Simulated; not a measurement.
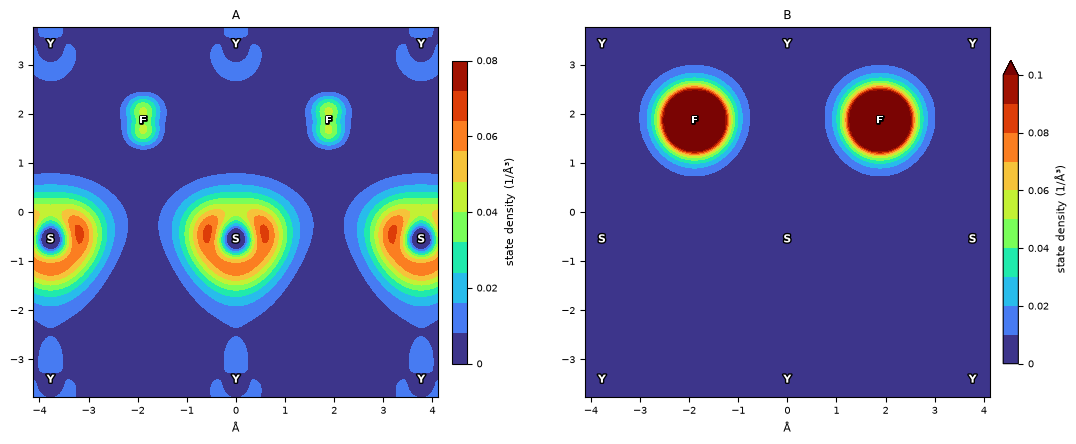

YSF: densities of the states in two energy windows, on the (010) plane of the conventional cell.

Space group P4/nmm. The cell comes from a database of computed structures, not from a measurement.

Computed with DFT r2SCAN, scalar-relativistic, plane waves, PAW.

In a PAW calculation such maps are meaningful between the atoms, not at the nuclei.

Match the panels to the energy ranges (zero at the valence-band maximum): −7.0 to −4.5 eV and −2.4 to −1.2 eV.

Answer. Panel A: −2.4 to −1.2 eV, the middle third of the upper valence band, mainly S 3p (80 %) and Y 4d (15 %).
Panel B: −7.0 to −4.5 eV, a separate group of bands, mainly F 2p (90 %).
The characters are Löwdin shares on a minimal set of atomic orbitals.

Of two timed runs behind this (inputs of 6 atoms), the shorter took 14 s of wall time and the longer 43 s, on 2 threads of Arm Neoverse N1. The hosts were shared, and the program was a development build.
